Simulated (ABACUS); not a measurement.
**PtS₂: band-structure run**

The run: band-structure run of PtS₂ (P-3m1, 3 atoms in the cell). Method and program: Kohn-Sham DFT of a periodic cell, PBEsol, PseudoDojo NC SR 0.4 PBEsol stringent, no spin polarisation (ABACUS 3.10.1).

The structure derives from an entry of the Crystallography Open Database. It belongs to a series of runs on one base structure; here: bands on the converged density.

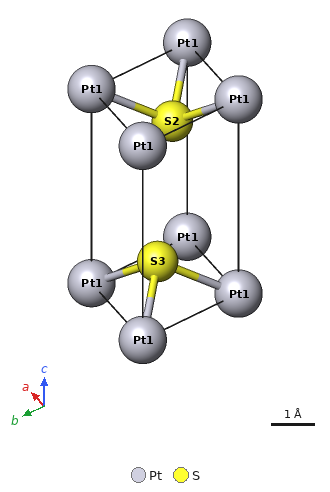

Fig. 1: The structure (ball-and-stick view of the cell of the calculation, seen at an oblique angle; atoms are numbered from 1 in the order of the input). An atom can appear more than once, as a periodic image. Near neighbours in the periodic cell (some may lie outside the picture): Pt has 6 S at 2.34 Å; S has 3 Pt at 2.34 Å.

The input
```
INPUT_PARAMETERS
suffix              PtS2
calculation         nscf
basis_type          pw
pseudo_dir          ./
symmetry            -1
dft_functional      pbesol
ecutwfc             84.0
pseudo_rcut         7
nspin               1
nbands              25
ks_solver           dav
smearing_method     fd
smearing_sigma      0.00367493
scf_thr             1e-08
scf_nmax            100
mixing_type         broyden
mixing_beta         0.7
init_chg            file
pw_diag_thr         1e-07
out_band            1
kpar                4
```

File STRU
```
ATOMIC_SPECIES
Pt 195.0840 Pt.upf
S 32.0600 S.upf

LATTICE_CONSTANT
1.8897261246

LATTICE_VECTORS
3.5432000000 0.0000000000 0.0000000000
-1.7716000000 3.0685012107 0.0000000000
0.0000000000 0.0000000000 5.0388000000

ATOMIC_POSITIONS
Direct

Pt
0.0
1
0.0000000000 0.0000000000 0.0000000000 1 1 1

S
0.0
2
0.6666666667 0.3333333333 0.7730000000 1 1 1
0.3333333333 0.6666666667 0.2270000000 1 1 1
```

File KPT
```
K_POINTS
12
Line
0.00000000 0.00000000 0.00000000 10 // G
0.50000000 0.00000000 0.00000000 10 // M
0.33333333 0.33333333 0.00000000 10 // K
0.00000000 0.00000000 0.00000000 10 // G
0.00000000 0.00000000 0.50000000 10 // A
0.50000000 0.00000000 0.50000000 10 // L
0.33333333 0.33333333 0.50000000 10 // H
0.00000000 0.00000000 0.50000000 1 // A
0.50000000 0.00000000 0.50000000 10 // L
0.50000000 0.00000000 0.00000000 1 // M
0.33333333 0.33333333 0.00000000 10 // K
0.33333333 0.33333333 0.50000000 1 // H
```

Command:
```bash
OMP_NUM_THREADS=1 mpirun -np 4 abacus > log
```

The program's output
```
ABACUS v3.10.1

               Atomic-orbital Based Ab-initio Computation at UStc

 ------------------------------------------------------------------------------------

 READING GENERAL INFORMATION
                           global_out_dir = OUT.PtS2/
                           global_in_card = INPUT
                               pseudo_dir = ./
                              orbital_dir =
                                    DSIZE = 4
                                    GSIZE = 1

 READING UNITCELL INFORMATION
                                    ntype = 2
                  lattice constant (Bohr) = 1.88973
              lattice constant (Angstrom) = 1

 READING ATOM TYPE 1
                               atom label = Pt
                      L=0, number of zeta = 1
                      L=1, number of zeta = 1
                      L=2, number of zeta = 1
             number of atom for this type = 1

 READING ATOM TYPE 2
                               atom label = S
                      L=0, number of zeta = 1
                      L=1, number of zeta = 1
                      L=2, number of zeta = 1
             number of atom for this type = 2

                        TOTAL ATOM NUMBER = 3
DIRECT COORDINATES
    atom                   x                   y                   z     mag                  vx                  vy                  vz
taud_Pt1            0.0000000000        0.0000000000        0.0000000000  0.0000        0.0000000000        0.0000000000        0.0000000000
taud_S1            0.6666666667        0.3333333333        0.7730000000  0.0000        0.0000000000        0.0000000000        0.0000000000
taud_S2            0.3333333333        0.6666666667        0.2270000000  0.0000        0.0000000000        0.0000000000        0.0000000000

                          Volume (Bohr^3) = 369.697
                             Volume (A^3) = 54.7833

 Lattice vectors: (Cartesian coordinate: in unit of a_0)
              +3.5432                  +0                  +0
              -1.7716             +3.0685                  +0
                   +0                  +0             +5.0388
 Reciprocal vectors: (Cartesian coordinate: in unit of 2 pi/a_0)
            +0.282231           +0.162946                  -0
                   -0           +0.325892                  -0
                   +0                  -0            +0.19846
 The esolver type has been set to : ksdft_pw

                PAO radial cut off (Bohr) = 7

 Read in pseudopotential file is Pt.upf
                     pseudopotential type = NC
          exchange-correlation functional = PBESOL
                 nonlocal core correction = 1
                        valence electrons = 18
                                     lmax = 3
                           number of zeta = 4
                     number of projectors = 8
                           L of projector = 0
                           L of projector = 0
                           L of projector = 1
                           L of projector = 1
                           L of projector = 2
                           L of projector = 2
                           L of projector = 3
                           L of projector = 3
                PAO radial cut off (Bohr) = 7

 Read in pseudopotential file is S.upf
                     pseudopotential type = NC
          exchange-correlation functional = PBESOL
                 nonlocal core correction = 1
                        valence electrons = 6
                                     lmax = 2
                           number of zeta = 2
                     number of projectors = 6
                           L of projector = 0
                           L of projector = 0
                           L of projector = 1
                           L of projector = 1
                           L of projector = 2
                           L of projector = 2
     initial pseudo atomic orbital number = 18

 SETUP THE ELECTRONS NUMBER
            electron number of element Pt = 18
      total electron number of element Pt = 18
             electron number of element S = 6
       total electron number of element S = 12
            AUTOSET number of electrons:  = 30
                           occupied bands = 15
                                   NBANDS = 25
                                   NLOCAL = 27

%%%%%%%%%%%%%%%%%%%%%%%%%%%%%%%%%%%%%%%%%%%%%%%%%%%%%%%%%%%%%%%%%%%%%%%%%%%%%%%%%%%%%%%%%%%%%%%%%%%%%%%%%%
 Warning: the number of valence electrons in pseudopotential > 10 for Pt: [Xe] 4f14 5d9 6s1
 Pseudopotentials with additional electrons can yield (more) accurate outcomes, but may be less efficient.
 If you're confident that your chosen pseudopotential is appropriate, you can safely ignore this warning.
%%%%%%%%%%%%%%%%%%%%%%%%%%%%%%%%%%%%%%%%%%%%%%%%%%%%%%%%%%%%%%%%%%%%%%%%%%%%%%%%%%%%%%%%%%%%%%%%%%%%%%%%%%

 SETUP THE PLANE WAVE BASIS
 energy cutoff for charge/potential (unit:Ry) = 336
            fft grid for charge/potential = [ 40, 40, 60 ]
                        fft grid division = [ 1, 1, 1 ]
        big fft grid for charge/potential = [ 40, 40, 60 ]
                                     nbxx = 96000
                                     nrxx = 96000

 SETUP PLANE WAVES FOR CHARGE/POTENTIAL
                    number of plane waves = 38389
                         number of sticks = 1039

 PARALLEL PW FOR CHARGE/POTENTIAL
     PROC   COLUMNS(POT)             PW
        1           1039          38389
 --------------- sum -------------------
        1           1039          38389
                            number of |g| = 1786
                                  max |g| = 30.393
                                  min |g| = 0

----------- Double Check Mixing Parameters Begin ------------
mixing_type: broyden
mixing_beta: 0.7
mixing_gg0: 1
mixing_gg0_min: 0.1
mixing_ndim: 8
----------- Double Check Mixing Parameters End ------------

 SETUP K-POINTS
                                    nspin = 1
                                   nkstot = 93
K-POINTS DIRECT COORDINATES
 KPOINTS    DIRECT_X    DIRECT_Y    DIRECT_Z  WEIGHT
       1  0.00000000  0.00000000  0.00000000  1.0000
       2  0.05000000  0.00000000  0.00000000  1.0000
       3  0.10000000  0.00000000  0.00000000  1.0000
       4  0.15000000  0.00000000  0.00000000  1.0000
       5  0.20000000  0.00000000  0.00000000  1.0000
       6  0.25000000  0.00000000  0.00000000  1.0000
       7  0.30000000  0.00000000  0.00000000  1.0000
       8  0.35000000  0.00000000  0.00000000  1.0000
       9  0.40000000  0.00000000  0.00000000  1.0000
      10  0.45000000  0.00000000  0.00000000  1.0000
      11  0.50000000  0.00000000  0.00000000  1.0000
      12  0.48333333  0.03333333  0.00000000  1.0000
      13  0.46666667  0.06666667  0.00000000  1.0000
      14  0.45000000  0.10000000  0.00000000  1.0000
      15  0.43333333  0.13333333  0.00000000  1.0000
      16  0.41666666  0.16666666  0.00000000  1.0000
      17  0.40000000  0.20000000  0.00000000  1.0000
      18  0.38333333  0.23333333  0.00000000  1.0000
      19  0.36666666  0.26666666  0.00000000  1.0000
      20  0.35000000  0.30000000  0.00000000  1.0000
      21  0.33333333  0.33333333  0.00000000  1.0000
      22  0.30000000  0.30000000  0.00000000  1.0000
      23  0.26666666  0.26666666  0.00000000  1.0000
      24  0.23333333  0.23333333  0.00000000  1.0000
      25  0.20000000  0.20000000  0.00000000  1.0000
      26  0.16666666  0.16666666  0.00000000  1.0000
      27  0.13333333  0.13333333  0.00000000  1.0000
      28  0.10000000  0.10000000  0.00000000  1.0000
      29  0.06666667  0.06666667  0.00000000  1.0000
      30  0.03333333  0.03333333  0.00000000  1.0000
[... 63 further k points ...]

           k-point number in this process = 24
       minimum distributed K point number = 23

[... K-POINTS CARTESIAN COORDINATES: 24 rows ...]

[... K-POINTS DIRECT COORDINATES: 24 rows ...]

 SETUP PLANE WAVES FOR WAVE FUNCTIONS
     energy cutoff for wavefunc (unit:Ry) = 84
              fft grid for wave functions = [ 40, 40, 60 ]
                    number of plane waves = 5861
                         number of sticks = 301

 PARALLEL PW FOR WAVE FUNCTIONS
     PROC   COLUMNS(POT)             PW
        1            301           5861
 --------------- sum -------------------
        1            301           5861

 SETUP NONLOCAL PSEUDOPOTENTIALS IN PLANE WAVE BASIS
 Pt non-local projectors:
 projector 1 L=0
 projector 2 L=0
 projector 3 L=1
 projector 4 L=1
 projector 5 L=2
 projector 6 L=2
 projector 7 L=3
 projector 8 L=3
 S non-local projectors:
 projector 1 L=0
 projector 2 L=0
 projector 3 L=1
 projector 4 L=1
 projector 5 L=2
 projector 6 L=2
      TOTAL NUMBER OF NONLOCAL PROJECTORS = 68

 Init Non-Local PseudoPotential table :
 Init Non-Local-Pseudopotential done.

                                     npwx = 4820

 Make real space PAO into reciprocal space.
       max mesh points in Pseudopotential = 701
     dq(describe PAO in reciprocal space) = 0.01
                                    max q = 1104

 number of pseudo atomic orbitals for Pt is 4
WARNING: norm of atomic wavefunction # 3 of atomic type Pt is 0.999889, renormalized
WARNING: norm of atomic wavefunction # 4 of atomic type Pt is 0.997658, renormalized

 number of pseudo atomic orbitals for S is 2
WARNING: norm of atomic wavefunction # 1 of atomic type S is 0.999996, renormalized
WARNING: norm of atomic wavefunction # 2 of atomic type S is 0.999702, renormalized

 -------------------------------------------
 NONSELF-CONSISTENT
 -------------------------------------------
                                 init_chg = file
 try to read charge from file
 Read in the charge density: OUT.PtS2//PtS2-CHARGE-DENSITY.restart

 PW ALGORITHM --------------- ION=   1  ELEC=   1--------------------------------

 k(1/93) Iter steps (avg)=18 threshold=1e-07

 k(2/93) Iter steps (avg)=17 threshold=1e-07
 k(3/93) Iter steps (avg)=15 threshold=1e-07

 k(4/93) Iter steps (avg)=15 threshold=1e-07

 k(5/93) Iter steps (avg)=14 threshold=1e-07

 k(6/93) Iter steps (avg)=16 threshold=1e-07

 k(7/93) Iter steps (avg)=15 threshold=1e-07
 k(8/93) Iter steps (avg)=15 threshold=1e-07
 k(9/93) Iter steps (avg)=15 threshold=1e-07
 k(10/93) Iter steps (avg)=16 threshold=1e-07
 k(11/93) Iter steps (avg)=17 threshold=1e-07
 k(12/93) Iter steps (avg)=16 threshold=1e-07
 k(13/93) Iter steps (avg)=17 threshold=1e-07
 k(14/93) Iter steps (avg)=18 threshold=1e-07
 k(15/93) Iter steps (avg)=17 threshold=1e-07
 k(16/93) Iter steps (avg)=19 threshold=1e-07
 k(17/93) Iter steps (avg)=21 threshold=1e-07

 k(18/93) Iter steps (avg)=20 threshold=1e-07
 k(19/93) Iter steps (avg)=20 threshold=1e-07
 k(20/93) Iter steps (avg)=19 threshold=1e-07
 k(21/93) Iter steps (avg)=19 threshold=1e-07
 k(22/93) Iter steps (avg)=21 threshold=1e-07
 k(23/93) Iter steps (avg)=19 threshold=1e-07
 k(24/93) Iter steps (avg)=19 threshold=1e-07
[... levels at 24 k points of this process ...]

 Density error is 0.00000000000
                          Error Threshold = 1.00000000000e-07
----------------------------------------------------------
     Energy           Rydberg                 eV
----------------------------------------------------------
 E_KohnSham     -305.2723152709      -4153.4429293367
 E_KS(sigma->0) -305.2723149937      -4153.4429255658
 E_Harris       -305.2723152709      -4153.4429293367
 E_band         -23.6761160604       -322.1300849304
 E_one_elec     -156.0233288583      -2122.8062934003
 E_Hartree      89.3112429176        1215.1417991414
 E_xc           -59.9435017220       -815.5731814918
 E_Ewald        -178.6167270539      -2430.2052460441
 E_entropy(-TS) -0.0000005543        -0.0000075418
 E_descf        0.0000000000         0.0000000000
 E_exx          0.0000000000         0.0000000000
 E_Fermi        0.8374894704         11.3946288118
----------------------------------------------------------

 charge density convergence is achieved
 final etot is -4153.4429293 eV
 EFERMI = 11.394628812 eV

 STATE ENERGY(eV) AND OCCUPATIONS    NSPIN == 1
 1/24 kpoint (Cartesian) = 0.0000 0.0000 0.0000 (4755 pws)
       1       -88.7481      0.0215054
       2       -42.9096      0.0215054
       3       -42.9096      0.0215054
       4       -42.7346      0.0215054
       5       -4.65043      0.0215054
       6       -1.35213      0.0215054
       7        3.85738      0.0215054
       8        3.85738      0.0215054
       9        3.98692      0.0215054
      10        6.93725      0.0215054
      11        6.93725      0.0215054
      12        9.14395      0.0215054
      13        9.80031      0.0215054
      14        9.80031      0.0215054
      15        10.8175      0.0215052
      16        13.3880    1.04357e-19
      17        13.3880    1.04357e-19
      18        15.5835    8.88251e-39
      19        16.5370    4.63833e-47
      20        18.6949    8.37324e-66
      21        18.6949    8.37324e-66
      22        22.7728        0.00000
      23        23.4592        0.00000
      24        23.4592        0.00000
      25        24.2735        0.00000

 2/24 kpoint (Cartesian) = 0.014112 0.0081473 0.0000 (4773 pws)
       1       -88.7481      0.0215054
       2       -42.9102      0.0215054
       3       -42.9098      0.0215054
       4       -42.7345      0.0215054
       5       -4.61597      0.0215054
       6       -1.37532      0.0215054
       7        3.88082      0.0215054
       8        3.88699      0.0215054
       9        4.02048      0.0215054
      10        6.88882      0.0215054
      11        6.90894      0.0215054
      12        9.02514      0.0215054
      13        9.80327      0.0215054
      14        9.80701      0.0215054
      15        10.8475      0.0215050
      16        13.1996    4.51940e-18
      17        13.3549    2.02121e-19
      18        15.8040    1.07939e-40
      19        16.6748    2.95109e-48
      20        18.6050    5.05997e-65
      21        18.8086    8.62935e-67
      22        22.5628        0.00000
      23        23.1520        0.00000
      24        23.1664        0.00000
      25        23.7792        0.00000

 3/24 kpoint (Cartesian) = 0.028223 0.016295 0.0000 (4767 pws)
       1       -88.7481      0.0215054
       2       -42.9119      0.0215054
       3       -42.9102      0.0215054
       4       -42.7343      0.0215054
       5       -4.51385      0.0215054
       6       -1.44152      0.0215054
       7        3.94933      0.0215054
       8        3.96942      0.0215054
       9        4.12310      0.0215054
      10        6.73962      0.0215054
      11        6.83358      0.0215054
      12        8.73343      0.0215054
      13        9.78953      0.0215054
      14        9.81068      0.0215054
      15        10.9045      0.0215042
      16        12.8147    9.94780e-15
      17        13.2788    9.26400e-19
      18        16.2600    1.18241e-44
      19        17.0476    1.70558e-51
      20        18.4275    1.76005e-63
      21        19.1263    1.49963e-69
      22        21.8855        0.00000
      23        22.5816        0.00000
      24        22.6879        0.00000
      25        23.3173        0.00000

 4/24 kpoint (Cartesian) = 0.042335 0.024442 0.0000 (4789 pws)
       1       -88.7481      0.0215054
       2       -42.9145      0.0215054
       3       -42.9108      0.0215054
       4       -42.7339      0.0215054
       5       -4.34795      0.0215054
       6       -1.54172      0.0215054
       7        4.05713      0.0215054
       8        4.08818      0.0215054
       9        4.29781      0.0215054
      10        6.47929      0.0215054
      11        6.73521      0.0215054
      12        8.38907      0.0215054
      13        9.73561      0.0215054
      14        9.77161      0.0215054
      15        10.8804      0.0215046
      16        12.4910    6.45030e-12
      17        13.2122    3.50888e-18
      18        16.6024    1.25401e-47
      19        17.5130    1.54388e-55
      20        18.4705    7.45310e-64
      21        19.5809    1.68906e-73
      22        21.1248    6.56479e-87
      23        22.0007        0.00000
      24        22.0041        0.00000
      25        23.2390        0.00000

 5/24 kpoint (Cartesian) = 0.056446 0.032589 0.0000 (4791 pws)
       1       -88.7480      0.0215054
       2       -42.9178      0.0215054
       3       -42.9117      0.0215054
       4       -42.7335      0.0215054
       5       -4.12522      0.0215054
       6       -1.66388      0.0215054
       7        4.19370      0.0215054
       8        4.21999      0.0215054
       9        4.54287      0.0215054
      10        6.11138      0.0215054
      11        6.64395      0.0215054
      12        8.09222      0.0215054
      13        9.62518      0.0215054
      14        9.65035      0.0215054
      15        10.6548      0.0215054
      16        12.3824    5.66365e-11
      17        13.2029    4.22603e-18
      18        16.5634    2.73653e-47
      19        18.0115    7.22294e-60
      20        18.9316    7.36203e-68
      21        20.0193    2.62990e-77
      22        20.4276    7.46917e-81
      23        21.4689        0.00000
      24        21.6034        0.00000
      25        23.2375        0.00000

 6/24 kpoint (Cartesian) = 0.070558 0.040737 0.0000 (4803 pws)
       1       -88.7479      0.0215054
       2       -42.9215      0.0215054
       3       -42.9126      0.0215054
       4       -42.7331      0.0215054
       5       -3.85634      0.0215054
       6       -1.79571      0.0215054
       7        4.31968      0.0215054
       8        4.34287      0.0215054
       9        4.85158      0.0215054
      10        5.70064      0.0215054
      11        6.59095      0.0215054
      12        7.88356      0.0215054
      13        9.43082      0.0215054
      14        9.43413      0.0215054
      15        10.2733      0.0215054
      16        12.4362    1.92874e-11
      17        13.2671    1.17134e-18
      18        16.3422    2.28141e-45
      19        18.5051    3.73198e-64
      20        19.3997    6.32425e-72
      21        19.8604    6.30917e-76
      22        20.0988    5.35409e-78
      23        21.3407    8.75153e-89
      24        21.7154        0.00000
      25        23.2695        0.00000

[... levels at 18 further k points ...]

 --------------------------------------------
 !FINAL_ETOT_IS -4153.442929336687 eV
 --------------------------------------------

 Output bands in file: OUT.PtS2/BANDS_1.dat
```

Key numbers

- outcome: converged
- space group (tolerance 0.01 Å): P-3m1 (164)
- electrons treated: 30
- gap on the band path: 0.97 eV
- hardware: 4 threads of Intel Xeon (Granite Rapids), 32 GiB of memory available, shared host
- wall time: 12 s (CPU time 47 s)
- peak memory: 0.56 GiB

Remarks

Spin–orbit coupling is left out, which matters for Pt.
